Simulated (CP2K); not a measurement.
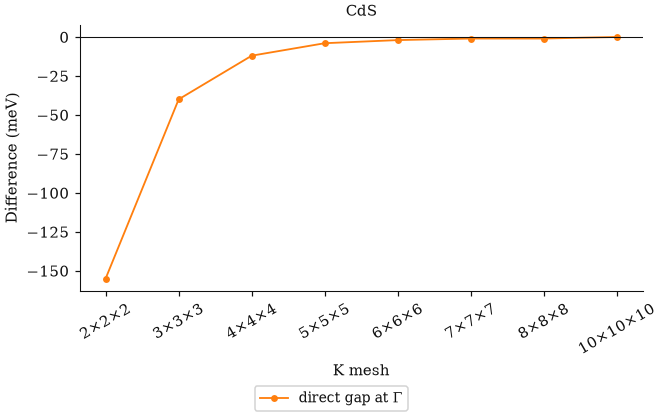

Gaps of CdS, space group P1, 2 atoms in the cell, atoms moved at random, drawn with an rms of 0.05 Å (a = 4.12 Å, b = 4.12 Å, c = 4.12 Å, α = 60.00°, β = 60.00°, γ = 60.00°) as the k mesh is raised, all else fixed. The plot shows differences from the last run. The cell is at 4 GPa in PBE. Method: PBE, GTH_POTENTIALS Cd GTH-PBE-q12, S GTH-PBE-q6; DZVP-MOLOPT-SR-GTH basis, no spin polarisation, no spin-orbit coupling, Fermi-Dirac smearing of 0.1 eV (CP2K 2026.2).

Q: How well are these gaps converged with the k mesh?

A: The direct gap at Γ starts −155 meV from the last run and stays within 10 meV of it from 5×5×5 on.

```csv
k mesh,direct gap at Γ (eV)
2×2×2,0.947
3×3×3,1.062
4×4×4,1.090
5×5×5,1.098
6×6×6,1.100
7×7×7,1.101
8×8×8,1.101
10×10×10,1.102
```

The basis of atomic orbitals isn't converged, which shifts gaps and empty levels. LDA, GGA and most meta-GGA functionals understate gaps.

Timing: 8 timed runs behind this (PBE single point; inputs of 2 atoms) needed 15 to 43 s of wall time each (median 20 s), on one thread of Arm Neoverse V1. Launch command: `OMP_NUM_THREADS=1 cp2k.psmp -i cds_converge.inp -o cds_converge.out`. The hosts were shared with other jobs, which can slow a run.
